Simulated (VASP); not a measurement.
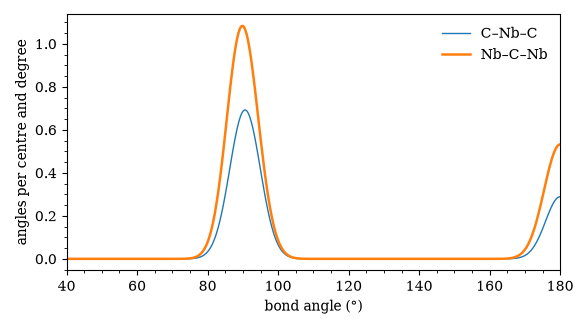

Bond-angle distributions computed from the structure of Nb4C3; each angle is a Gaussian of σ = 4.0°. Bonds counted: C–Nb up to 2.83 Å. Structure used: a cell listed in the Materials Project, as set up for an electronic-structure calculation.

Question: Where do the angles cluster?

Answer: C–Nb–C: 88–93° (7.5 per centre); 179° (1.5 per centre)
Nb–C–Nb: 88–93° (12 per centre); 178–180° (3 per centre)

Question: What coordination geometry do the angles point to, counting the bonds named above alone?

Answer: C has 6 Nb neighbours in an octahedral arrangement.

The structure has space group R-3m (No. 166); other forms of this composition would give other results.

The PBE single point behind this (7 atoms in its input) took 65 min (wall time) on one MPI rank of Intel Xeon Platinum 8488C (Sapphire Rapids). Command: `mpirun -np 1 vasp_std > vasp.out`. The host was shared, so the time is rough.
